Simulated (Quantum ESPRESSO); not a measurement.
# Single-point calculation, with input and output: FeAs₂ (part 4 of 4)

The same run, continued: FeAs₂ (Pnnm, 6 atoms in the cell); Kohn-Sham DFT of a periodic cell, PBEsol, GBRV 1.5 PBEsol, spin-polarised (Quantum ESPRESSO 7.5); cutoff 761.92 eV, 5×5×9 k-mesh, fermi-dirac of 0.05 eV, collinear spins. The structure derives from an entry of the Crystallography Open Database.

### Log, continued
```
          k = 0.3194 0.0000 0.6528 (  4369 PWs)   bands (ev):

   -74.6852 -74.6852 -41.1198 -41.1198 -41.0017 -41.0016 -40.6671 -40.6670
     0.3636   0.6645   2.7476   2.7713   6.0849   6.2618   6.8095   6.9841
     7.9267   8.2855   8.5020   8.5103   9.3720   9.6609  10.4211  10.5168
    10.9250  10.9744  12.2327  12.2357  13.1722  13.2641  14.4963  15.3823
    16.1287  16.1366  17.9747  18.5487  19.0619  19.3875  20.2621

          k = 0.3194 0.1414 0.0000 (  4374 PWs)   bands (ev):

   -74.6897 -74.6897 -41.0627 -41.0626 -41.0090 -41.0088 -40.6724 -40.6720
    -2.1095  -1.3730   0.2176   0.6010   5.3569   5.8430   7.8240   8.9143
     9.1365   9.5677   9.9640  10.2657  10.2812  10.3113  10.5187  10.8065
    11.2228  11.2665  13.5522  14.0709  15.1082  15.2357  16.0697  16.2851
    16.7715  17.3143  17.7180  18.9147  20.2337  20.4428  21.0668

          k = 0.3194 0.1414 0.1632 (  4377 PWs)   bands (ev):

   -74.6891 -74.6891 -41.0696 -41.0695 -41.0081 -41.0079 -40.6717 -40.6714
    -1.9156  -1.1944   0.4154   0.7858   5.5483   6.0202   7.8931   8.8746
     9.2023   9.5240   9.6717  10.1185  10.2207  10.4693  10.7135  10.7780
    11.1696  11.1873  13.4540  13.8473  14.1784  14.7265  15.2007  15.4702
    15.8788  16.2244  17.9229  19.0590  20.8251  21.6859  22.2099

          k = 0.3194 0.1414 0.3264 (  4382 PWs)   bands (ev):

   -74.6878 -74.6878 -41.0871 -41.0870 -41.0059 -41.0057 -40.6701 -40.6699
    -1.3498  -0.6803   0.9905   1.3175   6.0837   6.4850   7.9171   8.6032
     8.9993   9.1286   9.5657   9.7314   9.9304  10.1570  10.5726  10.6126
    11.0243  11.1231  12.4701  13.1076  13.3806  13.8060  14.2055  14.6675
    15.5177  16.1374  18.2605  19.2617  19.8297  20.4826  21.6535

          k = 0.3194 0.1414 0.4896 (  4378 PWs)   bands (ev):

   -74.6862 -74.6862 -41.1069 -41.1068 -41.0033 -41.0032 -40.6683 -40.6681
    -0.4818   0.0706   1.8583   2.0868   6.4611   6.7475   7.4767   7.7361
     8.1453   8.3756   8.9763   9.1771   9.6175   9.8605  10.5216  10.7000
    10.8393  11.0663  12.1743  12.3872  13.1738  13.5493  14.1936  15.0957
    15.5698  15.9899  18.3484  18.8965  19.0789  19.6068  19.9033

          k = 0.3194 0.1414 0.6528 (  4357 PWs)   bands (ev):

   -74.6852 -74.6852 -41.1198 -41.1198 -41.0017 -41.0016 -40.6671 -40.6670
     0.4409   0.6993   2.6729   2.7194   5.7038   6.1418   6.6039   6.8617
     8.1183   8.5454   8.7745   8.8941   9.4667   9.5723  10.4980  10.6189
    10.9760  11.1403  12.1460  12.2137  13.2533  13.4212  14.4348  15.2243
    15.8787  16.1708  18.0285  18.0890  18.8776  19.0817  19.8503

          k = 0.3194 0.2829 0.0000 (  4348 PWs)   bands (ev):

   -74.6897 -74.6897 -41.0627 -41.0626 -41.0089 -41.0088 -40.6723 -40.6721
    -1.7695  -1.4116  -0.1087   0.1574   6.1920   6.6791   7.7378   8.5606
     9.1981   9.3350   9.9691  10.1863  10.2494  10.2582  10.4379  10.5793
    11.2541  11.2762  12.9051  13.1060  15.6288  15.6436  15.9606  16.1820
    16.6034  16.9805  18.1546  19.2049  20.3114  20.4757  21.2961

          k = 0.3194 0.2829 0.1632 (  4376 PWs)   bands (ev):

   -74.6891 -74.6891 -41.0696 -41.0695 -41.0080 -41.0080 -40.6716 -40.6715
    -1.5812  -1.2331   0.0956   0.3519   6.3574   6.8390   7.7981   8.5472
     9.2206   9.3206   9.7404   9.9754  10.1438  10.3731  10.6167  10.8057
    11.2091  11.2158  12.8897  13.1193  14.1944  14.6784  15.0943  15.4276
    15.9153  16.1444  18.2980  19.3286  21.4330  22.1743  22.3172

          k = 0.3194 0.2829 0.3264 (  4371 PWs)   bands (ev):

   -74.6878 -74.6878 -41.0870 -41.0870 -41.0058 -41.0058 -40.6701 -40.6700
    -1.0344  -0.7177   0.6926   0.9170   6.7727   7.2360   7.7215   8.2205
     9.1744   9.1974   9.5147   9.6524  10.1050  10.1522  10.4332  10.5336
    11.1749  11.1789  12.3974  12.6208  13.2441  13.4200  13.8616  14.0221
    16.0349  16.2589  18.3415  19.0964  20.7994  20.9105  21.7970

          k = 0.3194 0.2829 0.4896 (  4366 PWs)   bands (ev):

   -74.6862 -74.6862 -41.1069 -41.1068 -41.0033 -41.0033 -40.6683 -40.6682
    -0.2085   0.0427   1.6125   1.7690   6.6046   6.8609   7.3388   7.5248
     8.5191   8.8014   9.1089   9.1393   9.7001  10.1502  10.4650  10.5299
    11.0876  11.1763  11.9363  12.0630  13.1995  13.5342  13.9469  14.5220
    15.9559  16.1560  17.8913  18.3990  19.0525  19.9284  20.1548

          k = 0.3194 0.2829 0.6528 (  4344 PWs)   bands (ev):

   -74.6852 -74.6852 -41.1198 -41.1198 -41.0017 -41.0016 -40.6671 -40.6670
     0.6148   0.7255   2.5565   2.5928   5.5368   5.7627   6.3903   6.5434
     8.5567   8.7004   8.9696   9.0663   9.8479  10.1581  10.5905  10.6250
    11.1699  11.2632  11.9919  12.0627  13.5689  13.6747  14.4962  14.8357
    15.4951  15.8881  17.4509  17.8262  18.5782  18.7882  19.2362

     the Fermi energy is    11.5722 ev

!    total energy              =    -660.46502280 Ry
     estimated scf accuracy    <          9.3E-10 Ry
     smearing contrib. (-TS)   =      -0.00020152 Ry
     internal energy E=F+TS    =    -660.46482128 Ry

     The total energy is F=E-TS. E is the sum of the following terms:
     one-electron contribution =    -376.55746893 Ry
     hartree contribution      =     213.79842720 Ry
     xc contribution           =    -183.20106363 Ry
     ewald contribution        =    -314.50471592 Ry

     total magnetization       =    -0.00 Bohr mag/cell
     absolute magnetization    =     0.00 Bohr mag/cell

     convergence has been achieved in  19 iterations

     Forces acting on atoms (cartesian axes, Ry/au):

     atom    1 type  1   force =    -0.01175331   -0.00665792    0.00000000
     atom    2 type  1   force =     0.01175331    0.00665792    0.00000000
     atom    3 type  1   force =    -0.01175331    0.00665792    0.00000000
     atom    4 type  1   force =     0.01175331   -0.00665792    0.00000000
     atom    5 type  2   force =     0.00000000    0.00000000    0.00000000
     atom    6 type  2   force =     0.00000000    0.00000000    0.00000000

     Total force =     0.027016     Total SCF correction =     0.000006

     Computing stress (Cartesian axis) and pressure

          total   stress  (Ry/bohr**3)                   (kbar)     P=      -49.52
  -0.00034656   0.00000000   0.00000000          -50.98        0.00        0.00
   0.00000000  -0.00033625   0.00000000            0.00      -49.46        0.00
   0.00000000   0.00000000  -0.00032707            0.00        0.00      -48.11

=------------------------------------------------------------------------------=
   JOB DONE.
=------------------------------------------------------------------------------=
```

### File pp_density.out
```
This program is part of the open-source Quantum ESPRESSO suite
     for quantum simulation of materials; please cite
         "P. Giannozzi et al., J. Phys.:Condens. Matter 21 395502 (2009);
         "P. Giannozzi et al., J. Phys.:Condens. Matter 29 465901 (2017);
         "P. Giannozzi et al., J. Chem. Phys. 152 154105 (2020);
          URL
     in publications or presentations arising from this work. More details at

     ./tmp/pwscf.save/

     IMPORTANT: XC functional enforced from input :
     Exchange-correlation= PBESOL
                           (   1   4  10   8   0   0   0)
     Any further DFT definition will be discarded
     Please, verify this is what you really want

     G-vector sticks info
     --------------------
     sticks:   dense  smooth     PW     G-vecs:    dense   smooth      PW
     Sum        4039    2003    589                98735    34907    5495

     Using Slab Decomposition

     Check: negative core charge=   -0.000006

     Calling punch_plot, plot_num =   0
     Writing data to file  density.dat
     Reading data from file  density.dat

     Writing data to be plotted to file density.cube
     Plot Type: 3D                     Output format: Gaussian cube

=------------------------------------------------------------------------------=
   JOB DONE.
=------------------------------------------------------------------------------=
```

### File pp_potential.out
```
This program is part of the open-source Quantum ESPRESSO suite
     for quantum simulation of materials; please cite
         "P. Giannozzi et al., J. Phys.:Condens. Matter 21 395502 (2009);
         "P. Giannozzi et al., J. Phys.:Condens. Matter 29 465901 (2017);
         "P. Giannozzi et al., J. Chem. Phys. 152 154105 (2020);
          URL
     in publications or presentations arising from this work. More details at

     ./tmp/pwscf.save/

     IMPORTANT: XC functional enforced from input :
     Exchange-correlation= PBESOL
                           (   1   4  10   8   0   0   0)
     Any further DFT definition will be discarded
     Please, verify this is what you really want

     G-vector sticks info
     --------------------
     sticks:   dense  smooth     PW     G-vecs:    dense   smooth      PW
     Sum        4039    2003    589                98735    34907    5495

     Using Slab Decomposition

     Check: negative core charge=   -0.000006

     Calling punch_plot, plot_num =  11
     Writing data to file  potential.dat
     Reading data from file  potential.dat

     Writing data to be plotted to file potential.cube
     Plot Type: 3D                     Output format: Gaussian cube

=------------------------------------------------------------------------------=
   JOB DONE.
=------------------------------------------------------------------------------=
```

### File pp_spin.out
```
This program is part of the open-source Quantum ESPRESSO suite
     for quantum simulation of materials; please cite
         "P. Giannozzi et al., J. Phys.:Condens. Matter 21 395502 (2009);
         "P. Giannozzi et al., J. Phys.:Condens. Matter 29 465901 (2017);
         "P. Giannozzi et al., J. Chem. Phys. 152 154105 (2020);
          URL
     in publications or presentations arising from this work. More details at

     ./tmp/pwscf.save/

     IMPORTANT: XC functional enforced from input :
     Exchange-correlation= PBESOL
                           (   1   4  10   8   0   0   0)
     Any further DFT definition will be discarded
     Please, verify this is what you really want

     G-vector sticks info
     --------------------
     sticks:   dense  smooth     PW     G-vecs:    dense   smooth      PW
     Sum        4039    2003    589                98735    34907    5495

     Using Slab Decomposition

     Check: negative core charge=   -0.000006

     Calling punch_plot, plot_num =   6
     Writing data to file  spin.dat
     Reading data from file  spin.dat

     Writing data to be plotted to file spin.cube
     Plot Type: 3D                     Output format: Gaussian cube

=------------------------------------------------------------------------------=
   JOB DONE.
=------------------------------------------------------------------------------=
```

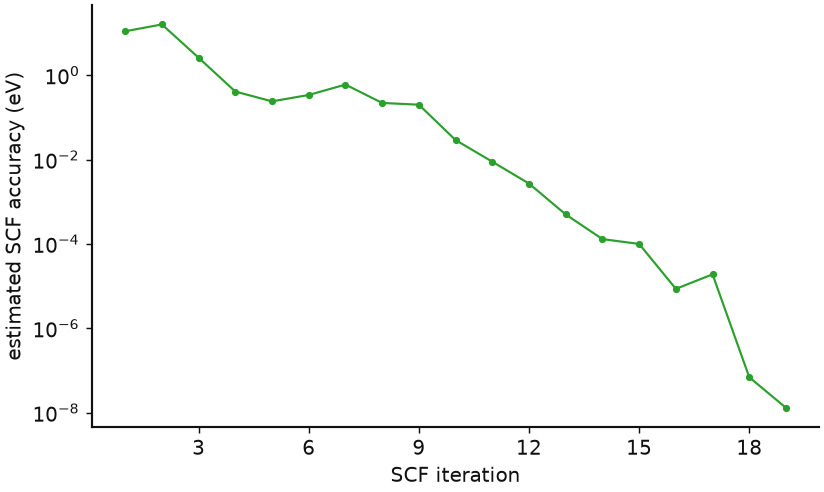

*Convergence of the self-consistent field: estimated SCF accuracy against the iteration.*

The field takes 19 iterations in all.

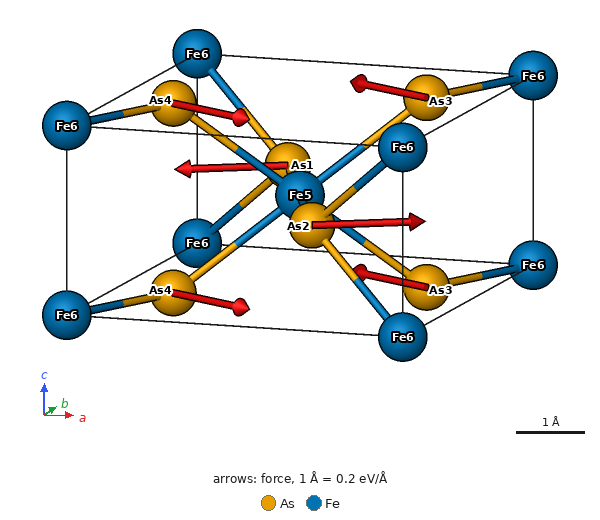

*Forces on the atoms as red arrows (ball-and-stick view of the cell of the calculation, seen slightly off an axis; atoms are numbered from 1 in the order of the input).*

The largest act on all 4 As atoms (0.35 eV/Å). The geometry is not a stationary point of this energy.

This output came from the following input.

### Input
```
&CONTROL
  calculation = 'scf'
  prefix = 'pwscf'
  outdir = './tmp'
  pseudo_dir = './pseudo'
  tprnfor = .true.
  tstress = .true.
  disk_io = 'low'
/
&SYSTEM
  ibrav = 0
  celldm(1) = 8
  nat = 6
  ntyp = 2
  ecutwfc = 56
  ecutrho = 448
  nbnd = 39
  occupations = 'smearing'
  smearing = 'fd'
  degauss = 0.00367493
  nspin = 2
  starting_magnetization(1) = 0
  starting_magnetization(2) = 0.1875
/
&ELECTRONS
  conv_thr = 1.2d-09
  electron_maxstep = 120
  mixing_beta = 0.3
/
ATOMIC_SPECIES
As    74.9216 as_pbesol_v1.uspp.F.UPF
Fe    55.8450 fe_pbesol_v1.5.uspp.F.UPF
CELL_PARAMETERS alat
  1.2522270164833   0.0000000000000   0.0000000000000
  0.0000000000000   1.4139403295981   0.0000000000000
  0.0000000000000   0.0000000000000   0.6808210795495
ATOMIC_POSITIONS crystal
As     0.3237000000    0.8624000000    0.5000000000
As     0.6763000000    0.1376000000    0.5000000000
As     0.8237000000    0.6376000000    0.0000000000
As     0.1763000000    0.3624000000    0.0000000000
Fe     0.5000000000    0.5000000000    0.5000000000
Fe     0.0000000000    0.0000000000    0.0000000000
K_POINTS automatic
5 5 9 0 0 0
```

### File pp_density.in
```
&INPUTPP
  prefix = 'pwscf'
  outdir = './tmp'
  filplot = 'density.dat'
  plot_num = 0
/
&PLOT
  nfile = 1
  filepp(1) = 'density.dat'
  iflag = 3
  output_format = 6
  fileout = 'density.cube'
/
```

### File pp_potential.in
```
&INPUTPP
  prefix = 'pwscf'
  outdir = './tmp'
  filplot = 'potential.dat'
  plot_num = 11
/
&PLOT
  nfile = 1
  filepp(1) = 'potential.dat'
  iflag = 3
  output_format = 6
  fileout = 'potential.cube'
/
```

### File pp_spin.in
```
&INPUTPP
  prefix = 'pwscf'
  outdir = './tmp'
  filplot = 'spin.dat'
  plot_num = 6
/
&PLOT
  nfile = 1
  filepp(1) = 'spin.dat'
  iflag = 3
  output_format = 6
  fileout = 'spin.cube'
/
```

Launched with:
```bash
OMP_NUM_THREADS=1 mpirun -n 2 pw.x -nk 2 -in pw.in > pw.out
OMP_NUM_THREADS=1 mpirun -n 1 pp.x -in pp_density.in > pp_density.out
OMP_NUM_THREADS=1 mpirun -n 1 pp.x -in pp_potential.in > pp_potential.out
OMP_NUM_THREADS=1 mpirun -n 1 pp.x -in pp_spin.in > pp_spin.out
```

### Key numbers

- outcome: converged
- space group (tolerance 0.01 Å): Pnnm (58)
- electrons treated: 52
- free energy: −8986.0844 eV
- Fermi energy: 11.572 eV
- gap on the k-point mesh: 0.30 eV
- net moment of the cell: 0.00 μB
- integrated absolute moment: 0.00 μB
- pressure: −4.95 GPa
- largest force (length of the vector): 0.347 eV/Å
- hardware: 2 threads of Intel Xeon @ 2.50GHz (Skylake/Cascade Lake), 64 GiB of memory available, shared host
- wall time: 6 min (CPU time 11 min)
- peak memory: 0.76 GiB
